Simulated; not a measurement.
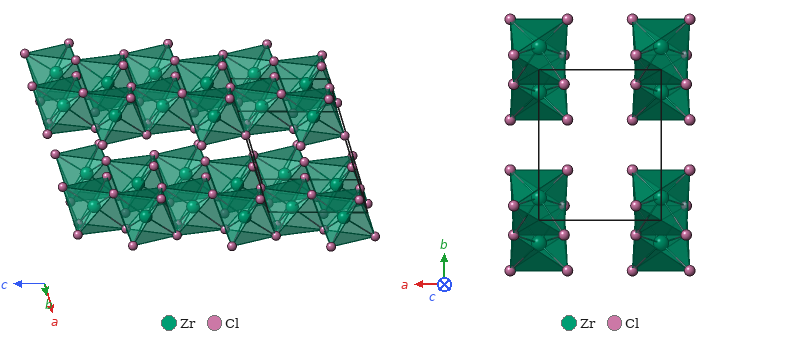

Polyhedra are drawn about Zr (bonds: Cl–Zr below 3 Å); other atoms are plain spheres. Two views of the same piece.

ZrCl₄ (space group P2/c, No. 13): coordinates from a relaxation with the program, DFT PBE, scalar-relativistic, plane waves, PAW.

Sharing among the drawn polyhedra:

| site | polyhedron | corner-sharing neighbours | edge-sharing | face-sharing | bond (Å) |
| --- | --- | --- | --- | --- | --- |
| Zr | ZrCl6 octahedron | 0 | 2 | 0 | 2.33–2.70 |

They form chains of edge-sharing octahedra along [001].

The PBE cell relaxation behind this (10 atoms in its input) took 2.9 min of wall time on one thread of Intel Xeon 6975P-C (Granite Rapids), with a peak memory of 0.8 GiB. The host was shared with other jobs. The program was a development build.
